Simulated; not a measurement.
## CaNi₂Ge₂ in space group I4/mmm: the states at the Fermi level

```xyz
5
Lattice="-2.0264 2.0264 4.9885 2.0264 -2.0264 4.9885 2.0264 2.0264 -4.9885" Properties=species:S:1:pos:R:3 pbc="T T T"
Ca    0.0000    0.0000    0.0000
Ni    0.0000    2.0264    2.4943
Ni    2.0264    0.0000    2.4943
Ge    0.0000    0.0000    3.6713
Ge    0.0000    0.0000    6.3057
```

The calculation used an electronic-structure code, DFT PBE, scalar-relativistic, plane waves, PAW; levels and slopes on a dense k mesh at the converged density. No spin polarisation. The levels come from a k mesh of 24×24×24 points. Unrelaxed database geometry. The cell comes from a database of computed structures, not from a measurement.

### 1. The sheets

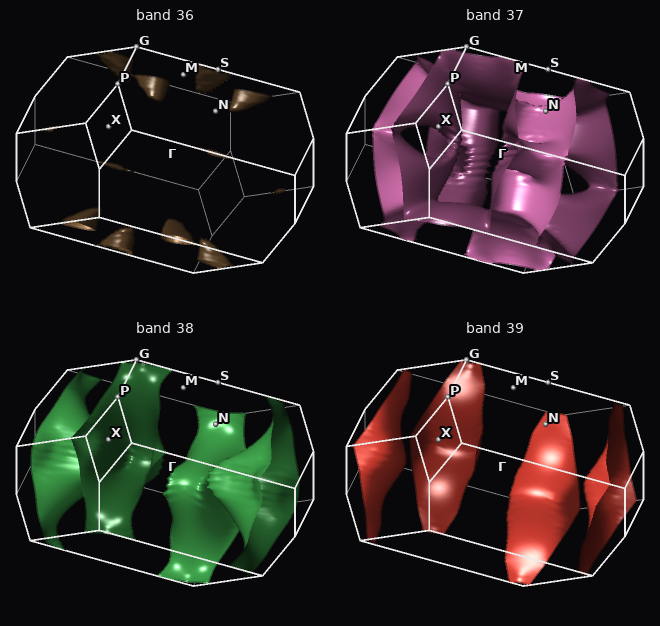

Computed Fermi surface of this crystal. Each panel holds one band. The brighter face of a sheet looks towards empty states.

> Describe the Fermi surface sheet by sheet.

Four bands cross the Fermi level; this is a three-dimensional metal.

Band 36: four hole pockets on the M–S line (each 0.33 % of the zone).
Band 37: a sheet that is open in all directions, neither an electron nor a hole pocket (the band is filled at Γ, X and P and empty at M and N).
Band 38: one open electron tube parallel to Γ–M.
Band 39: one open electron tube parallel to Γ–M.
A pocket cut by a face of the zone is counted once with the part on the opposite face.

> What does the calculation give for N(E_F) and the Drude plasma frequency?

The density of states at the Fermi level is 3.0 states/eV per primitive cell. The intraband plasma frequency is 5.0 eV in all directions.

### 2. Cuts and bands

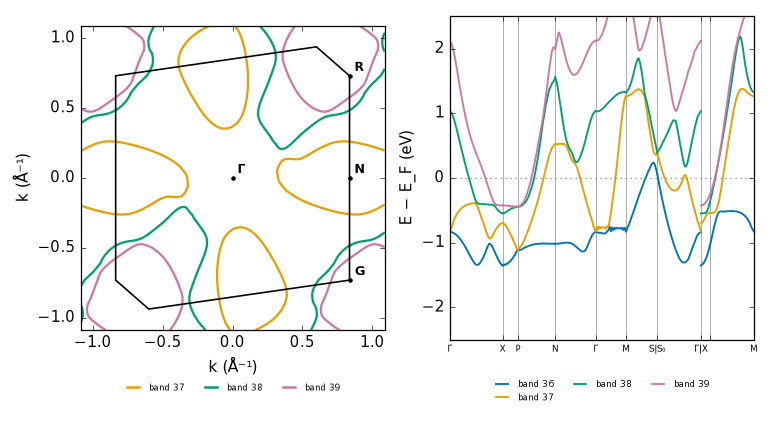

This crystal: cut through the Fermi surface in the plane through Γ, N and R, and the bands that cross the Fermi level.

> For each band, read its level at the labelled points (eV from the Fermi level).

```
   band      Γ      M      X      P      N
band 36  −0.83  −0.83  −1.35  −1.11  −1.02
band 37  −0.83  +1.26  −0.70  −1.11  +0.52
band 38  +1.03  +1.32  −0.55  −0.45  +1.56
band 39  +2.12  above  −0.42  −0.45  +1.99
```

Negative values are filled states; "above" and "below" lie outside the plotted window.

### 3. Speeds

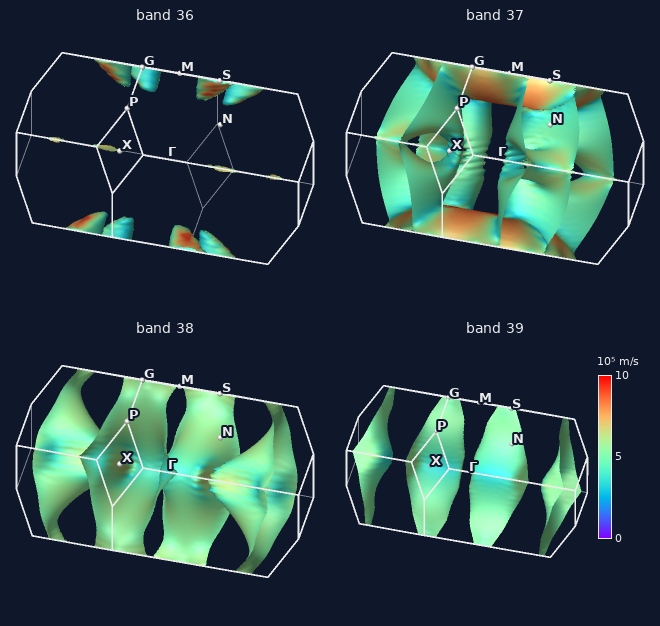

Fermi surface of this crystal, coloured by the Fermi speed.

> How fast are the electrons on each sheet?

Band 36: 3.2 to 8.8 × 10⁵ m/s over most of the sheet, 5.0 × 10⁵ m/s on average over states. Band 37: 3.6 to 8.9 × 10⁵ m/s over most of the sheet, 5.3 × 10⁵ m/s on average over states. Band 38: 4.0 to 6.2 × 10⁵ m/s over most of the sheet, 5.2 × 10⁵ m/s on average over states. Band 39: 3.6 to 5.7 × 10⁵ m/s over most of the sheet, 5.0 × 10⁵ m/s on average over states.

> Which of these bands adds most to the density of states at the Fermi level?

Band 37, with 1.5 of 3.0 states/eV per cell.

A magnetic state wasn't tried and may lie lower. Necks and pockets thinner than about two mesh steps aren't resolved, so separate pockets may in truth be joined.

Time for the whole run: 3.9 min on 2 threads of Arm Neoverse N1, with other jobs on the host, peak memory 1.7 GiB.
